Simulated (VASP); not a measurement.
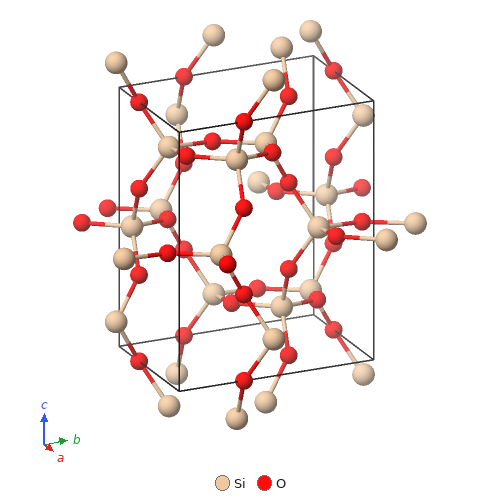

The compound is SiO₂ (space group R32, No. 155), taken as coordinates from a relaxation with VASP Kohn-Sham DFT of a periodic cell, r2SCAN, VASP PAW PBE potentials, recommended (VASP).

Bonds are taken as O–Si below 1.8 Å. Simplification: prune 0- and 1-connected atoms, fold 2-connected ones into links.

> What kind of net remains, and which atoms are its nodes?

A uninodal 4-connected, three-periodic net: Si is a 4-connected node. O becomes part of the edges.

> Is the net interpenetrated?

It is a single net, without interpenetration.

> Give the first five terms of the coordination sequence (nodes one, two, three … edges away).

Si: 4, 10, 26, 40, 66.

> How many nodes does the smallest cycle have?

Three.

Time and hardware: the r2SCAN cell relaxation behind this (9 atoms in its input) needed 3.8 min (wall time) on 4 MPI ranks of Intel Xeon Platinum 8259CL (Skylake/Cascade Lake). The host was shared, so the time is rough.
